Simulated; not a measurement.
Consider V$_{3}$Co.

Input file:

```
crystal:
  lattice:
    - [4.4531859319, 0.0, 0.0]
    - [0.0, 4.4531859319, 0.0]
    - [0.0, 0.0, 4.4531859319]
  atoms:
    - { symbol: V, position: [0.5, 0.25, 0.0] }
    - { symbol: V, position: [0.5, 0.75, 0.0] }
    - { symbol: V, position: [0.25, 0.0, 0.5] }
    - { symbol: V, position: [0.75, 0.0, 0.5] }
    - { symbol: V, position: [0.0, 0.5, 0.25] }
    - { symbol: V, position: [0.0, 0.5, 0.75] }
    - { symbol: Co, position: [0.5, 0.5, 0.5] }
    - { symbol: Co, position: [0.0, 0.0, 0.0] }
basis:
  ecutwfc: 420
kpoints:
  mp_grid: { grid: [8, 8, 8] }
hamiltonian:
  xc: pbe
scf:
  occupations: { method: gaussian, width: 0.1 }
output:
  forces: true
  stress: true
  eigenvalues: true
  write_density: true
  write_potential: true
  elf: true
  volumetric_format: npy
```

Launched as:

```sh
dft run input.yaml --threads 2 --pin off --max-ram 5120MiB --backend cpu --events-out ev --progress --plain --runs-dir out
```

Below, planes, directions and counts refer to the conventional cell (a = 4.45 Å, b = 4.45 Å, c = 4.45 Å, α = 90.00°, β = 90.00°, γ = 90.00°).

Space group Pm-3n; a structure from a database of computed crystals, not necessarily the ambient phase; changed on purpose from its base cell (volume × 0.88); computed pressure about 35 GPa in this cell; computed without spin polarisation.

All numbers below come from DFT PBE, scalar-relativistic, plane waves, PAW.

What will maps of the valence pseudo-density and electron localisation function show?

Answer. V–V (2.23 Å): ρ at the midpoint is about 0.53 e/Å³; the ELF is about 0.20 at the midpoint; no shared electron pair shows on this line.
V–Co (2.49 Å): the density is about 0.37 e/Å³ at the midpoint; the ELF is about 0.30 at the midpoint; no localised pair shows between them.

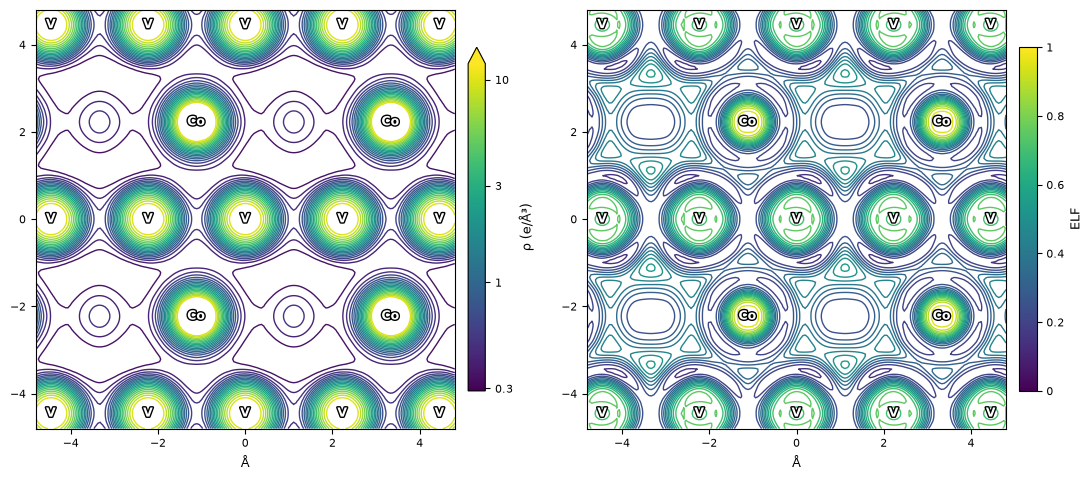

Computed valence pseudo-density and electron localisation function on the (010) plane of the conventional cell, in this order. 

In a PAW calculation such maps are meaningful between the atoms, not at the nuclei.

The PBE single point behind this (8 atoms in its input) took 6.5 s on 2 threads of Intel Xeon Platinum 8488C (Sapphire Rapids). The host was shared, so the time is rough. The program was a development build.
